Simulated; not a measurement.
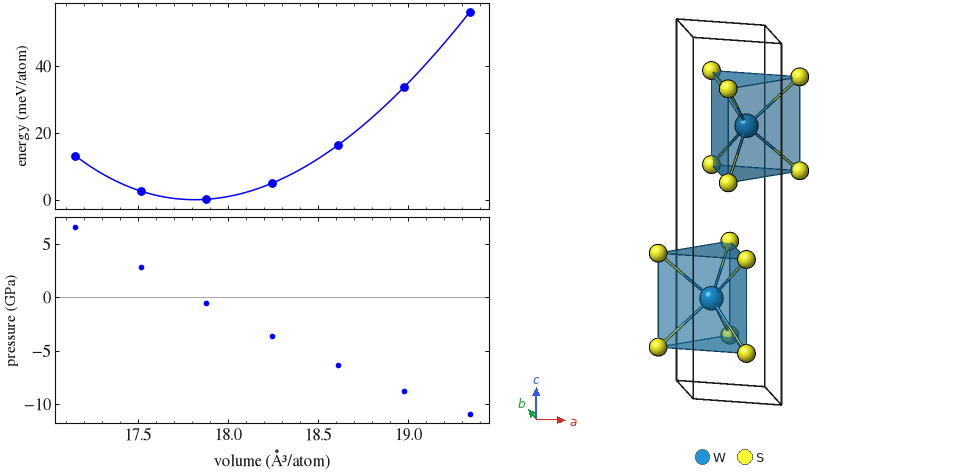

Plotted: energy and pressure against volume for WS₂, space group P6_3/mmc (No. 194). The conventional cell is drawn beside the plot.

Structure:
```cif
data_structure
_symmetry_space_group_name_H-M 'P 1'
_symmetry_Int_Tables_number 1
_cell_length_a 3.1800
_cell_length_b 3.1800
_cell_length_c 12.5000
_cell_angle_alpha 90.000
_cell_angle_beta 90.000
_cell_angle_gamma 120.000
_cell_volume 109.47
loop_
_atom_site_label
_atom_site_type_symbol
_atom_site_fract_x
_atom_site_fract_y
_atom_site_fract_z
_atom_site_occupancy
W1 W 0.33333 0.66667 0.25000 1
W2 W 0.66667 0.33333 0.75000 1
S1 S 0.33333 0.66667 0.62000 1
S2 S 0.66667 0.33333 0.12000 1
S3 S 0.33333 0.66667 0.88000 1
S4 S 0.66667 0.33333 0.38000 1
```

Method: all-electron LAPW DFT, no spin polarisation; energies at scaled volumes of the given cell, shape and fractions fixed, counted from the fit's minimum, third-order Birch-Murnaghan fit. Level: PBE.

- k mesh: 10×10×3
- occupations: Fermi–Dirac
- smearing width: 0.05 eV
- potentials: all electron LAPW, scalar relativistic
- program settings: basis error eV/atom 0.001

The numbers behind the figure:

```
volume (Å³/atom)  energy (meV/atom)  pressure (GPa)
           17.15              13.23            6.60
           17.52               2.59            2.82
           17.88               0.12           -0.58
           18.25               4.96           -3.61
           18.61              16.36           -6.33
           18.97              33.61           -8.77
           19.34              56.11          -10.94
```

Caveats: the atomic fractions, and in a volume scan the shape, are frozen while scaling, which makes layered, chain and framework solids too stiff.

Time and hardware: the PBE equation of state behind this (6 atoms in its input) needed 4 min (wall time) on 4 threads of Intel Xeon at 2.5 GHz (Skylake/Cascade Lake). The host was shared with other jobs. The program was a development build.
